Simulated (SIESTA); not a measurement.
**A series of single points on HfO$_{2}$**

System: HfO$_{2}$ (Pnma, 12 atoms in the cell).
Method: Kohn-Sham DFT of a periodic cell, PBEsol, PseudoDojo 0.4 standard, converted to PSML, no spin polarisation (SIESTA 5.4.2).

The 7 runs differ only in the geometry, by an even scaling of the cell at fixed fractional positions. The structure derives from a Materials Project entry.

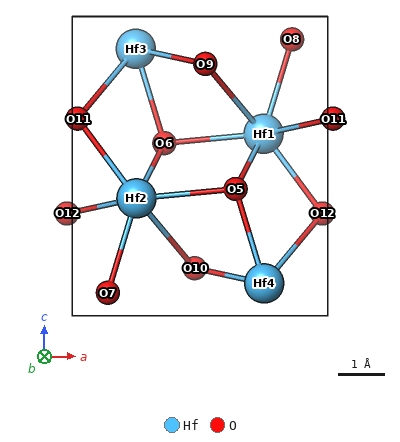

Figure 1. The structure of run 4 (ball-and-stick view of the cell of the calculation, along the b axis; atoms are numbered from 1 in the order of the input). An atom can appear more than once, as a periodic image.

**Input of run 4**
```
SystemName                      HfO2
SystemLabel                     HfO2
NumberOfSpecies                 2
NumberOfAtoms                   12
%block ChemicalSpeciesLabel
  1  72 Hf
  2   8 O
%endblock ChemicalSpeciesLabel

LatticeConstant                 1.0 Ang
%block LatticeVectors
     5.5563950000     0.0000000000     0.0000000000
     0.0000000000     3.3335970000     0.0000000000
     0.0000000000     0.0000000000     6.5049950000
%endblock LatticeVectors
AtomicCoordinatesFormat         Fractional
%block AtomicCoordinatesAndAtomicSpecies
     0.7486820000     0.7500000000     0.6078710000  1  Hf
     0.2513180000     0.2500000000     0.3921290000  1  Hf
     0.2486820000     0.7500000000     0.8921290000  1  Hf
     0.7513180000     0.2500000000     0.1078710000  1  Hf
     0.6394990000     0.2500000000     0.4234000000  2  O
     0.3605010000     0.7500000000     0.5766000000  2  O
     0.1394990000     0.2500000000     0.0766000000  2  O
     0.8605010000     0.7500000000     0.9234000000  2  O
     0.5207940000     0.2500000000     0.8414530000  2  O
     0.4792060000     0.7500000000     0.1585470000  2  O
     0.0207940000     0.2500000000     0.6585470000  2  O
     0.9792060000     0.7500000000     0.3414530000  2  O
%endblock AtomicCoordinatesAndAtomicSpecies

%block kgrid.MonkhorstPack
    4   0   0  0.0
    0   6   0  0.0
    0   0   3  0.0
%endblock kgrid.MonkhorstPack
XC.Functional                   GGA
XC.Authors                      PBEsol
PAO.BasisSize                   DZP
PAO.EnergyShift                 0.003 Ry
Mesh.Cutoff                     800 Ry
OccupationFunction              FD
ElectronicTemperature           0.05 eV
MaxSCFIterations                120
SCF.MustConverge                false
SCF.Mixer.Method                Pulay
SCF.Mixer.Weight                0.25
SCF.Mixer.History               8
SCF.DM.Tolerance                5.0e-05
SCF.H.Tolerance                 1.0e-03 eV
WriteForces                     true
Charge.Mulliken                 end
%block PAO.Basis
  Hf 5
  n=5 0 2
    3.241 0.000
  n=6 0 2
    8.114 0.000
  n=5 1 2
    3.929 0.000
  n=6 1 1
    8.114
  n=5 2 2
    7.842 0.000
%endblock PAO.Basis
```

Command:
```bash
siesta < HfO2.fdf > HfO2.out 2>&1
```

Lattice vectors (Å) and fractional positions of run 4:
```
   5.556395    0.000000    0.000000
   0.000000    3.333597    0.000000
   0.000000    0.000000    6.504995
Hf  0.748682  0.750000  0.607871
Hf  0.251318  0.250000  0.392129
Hf  0.248682  0.750000  0.892129
Hf  0.751318  0.250000  0.107871
O   0.639499  0.250000  0.423400
O   0.360501  0.750000  0.576600
O   0.139499  0.250000  0.076600
O   0.860501  0.750000  0.923400
O   0.520794  0.250000  0.841453
O   0.479206  0.750000  0.158547
O   0.020794  0.250000  0.658547
O   0.979206  0.750000  0.341453
```

Run 3 differs from it as follows:
```diff
-     5.5563950000     0.0000000000     0.0000000000
-     0.0000000000     3.3335970000     0.0000000000
-     0.0000000000     0.0000000000     6.5049950000
+     5.5191026347     0.0000000000     0.0000000000
+     0.0000000000     3.3112231916     0.0000000000
+     0.0000000000     0.0000000000     6.4613360000
```

**Results, with one run withheld**

```tsv
run	volume per atom (Å³)	free energy per atom, from the lowest run given (meV)	pressure (GPa)	gap on the mesh (eV)
1	9.438	18.90	15.17	3.41
2	9.639	4.44	8.07	3.37
3	9.840	?	?	?
4	10.041	0.00	−4.06	3.29
5	10.242	8.42	−9.26	3.25
6	10.443	22.99	−13.85	3.20
7	10.643	43.00	−17.99	3.16
```

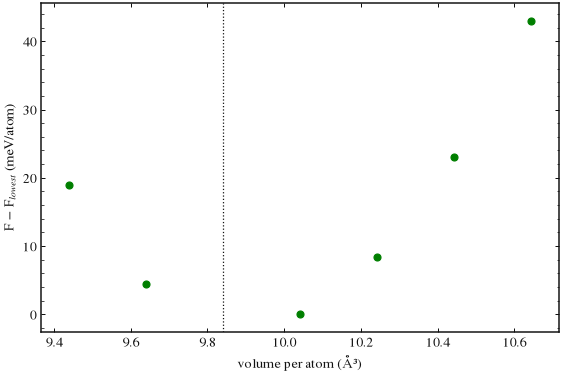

Figure 2. Free energy per atom of the runs given; the dotted line marks run 3.

Estimate the energy of run 3 from the others.

A cubic polynomial in V^(−2/3) (the Birch–Murnaghan form), fitted to the 6 runs given, misses them by under 0.01 meV per atom. With x = V^(−2/3) − 0.21460 Å⁻², it reads F = 0.48702 − 2003.2 x + 4.2571e+05 x² + 1.7773e+05 x³ (meV per atom). At run 3 it gives −1.58 meV per atom, and the run itself gives −1.58. The slope of the fit gives a pressure −dF/dV of 1.66 GPa there, and the run prints 1.66 GPa. The fit has its minimum at 9.896 Å³ per atom, where V d²F/dV² gives 289 GPa. Cell shape and fractional positions are held, so this is the stiffness under even scaling; the relaxed bulk modulus wasn't computed. The gap on the mesh goes, without turning, from 3.41 eV in run 1 to 3.16 eV in run 7; run 3 has 3.33 eV. These are gaps of this functional on this mesh, which can miss the band edges; they aren't the measured gap.

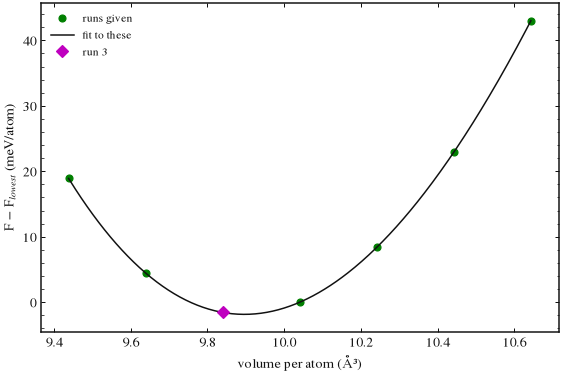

Figure 3. The fit and the withheld run.

**Some lines of the output (run 3)**
```
[...]
outcell: Cell volume (Ang**3)        :    118.0808
stepf: Fermi-Dirac step function
siesta: Etot    =     -9719.619753
siesta: FreeEng =     -9719.619753
        iscf     Eharris(eV)        E_KS(eV)     FreeEng(eV)     dDmax    Ef(eV) dHmax(eV)
siesta: E_KS(eV) =            -9746.6157
siesta: E_KS - E_eggbox =     -9746.6157
siesta: Etot    =     -9746.615671
siesta: FreeEng =     -9746.615671
siesta:         Fermi =      -5.172270
siesta: Cell volume =        118.080790 Ang**3
    Orbital volume contribution        =           8.388431 eV
```

Notes: Points of doubt noted for this run: mulliken charges of long orbitals. Spin–orbit coupling is left out, which matters for Hf. With a small basis of atomic orbitals these values can differ much from converged plane-wave results.

Cost: 6 of the runs behind this (PBEsol single point; inputs of 12 atoms) took 4.1 to 4.8 min of wall time each (median 4.4 min), on one thread of Arm Neoverse V2. Launch command of the longest: `siesta HfO2.fdf > HfO2.out 2>&1`. The hosts were shared with other jobs, which can slow a run.
